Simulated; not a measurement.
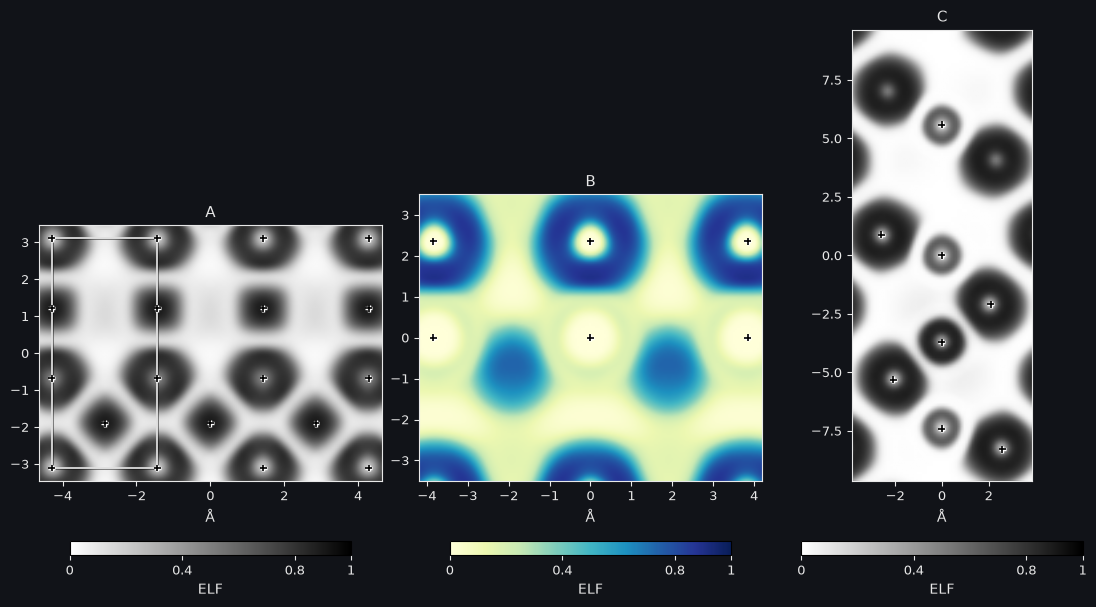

The electron localisation function of 3 systems, each on a plane through atoms (crosses mark nuclei in the plane).

All numbers below come from an electronic-structure code, DFT PBE, scalar-relativistic, plane waves, PAW.

System 1: MnO2, the (11̄0) plane of the conventional cell. Space group Pnnm; a cell that goes back to a database of computed crystals (as listed there, or changed since), not necessarily the ambient phase; computed pressure about 6 GPa in this cell; spin-polarised.

```
Mn O
1.0
     4.33058    0.00000    0.00000
     0.00000    4.46231    0.00000
     0.00000    0.00000    2.86248
Mn O
2 4
Direct
  0.00000 0.00000 0.00000
  0.50000 0.50000 0.50000
  0.78601 0.17704 0.50000
  0.71399 0.67704 0.00000
  0.28601 0.32296 0.00000
  0.21399 0.82296 0.50000
```

System 2: ZnS, the (010) plane of the conventional cell. Space group P6₃mc; a cell that goes back to a database of computed crystals (as listed there, or changed since), not necessarily the ambient phase.

```
CELL_PARAMETERS angstrom
3.84407 0.00000 0.00000
-1.92203 3.32906 0.00000
0.00000 0.00000 6.30464
ATOMIC_POSITIONS crystal
Zn 0.33333 0.66667 0.00027
Zn 0.66667 0.33333 0.50027
S 0.33333 0.66667 0.37473
S 0.66667 0.33333 0.87473
```

System 3: Na3YCl6, the (010) plane of the conventional cell. Space group R-3; a cell that goes back to a database of computed crystals (as listed there, or changed since), not necessarily the ambient phase.

### Match each panel to its system.

Panel A is system 1, MnO2: the plane holds Mn and O. Mn–O (1.88 Å): the ELF peaks at about 0.80 in the valence shell of O, 0.6 Å from its nucleus, and is about 0.25 at the midpoint; no localised pair shows between them. Panel B is system 2, ZnS: the plane holds Zn and S. Zn–S (2.36 Å): the ELF peaks at about 0.90 in the valence shell of S, 0.9 Å from its nucleus, and is about 0.55 at the midpoint. Panel C is system 3, Na3YCl6: the plane holds Na, Y and Cl. Y–Cl (2.64 Å): the ELF peaks at about 0.85 in the valence shell of Cl, 0.8 Å from its nucleus, and is about 0.25 at the midpoint: a largely ionic contact.

Wall times: PBE cell relaxation (4 atoms), 35 s on one thread; PBE single point (2 runs, 6 to 10 atoms), 16 to 67 s each on 1 to 2 threads. They ran on Arm Neoverse V1 or Arm Neoverse V2. Launch command of the longest: `dft run input.yaml --threads 1 --pin off --max-ram 2560MiB --backend cpu --events-out ev --progress --plain --runs-dir out`. This isn't a like-for-like benchmark. The hosts were shared, and the program was a development build.
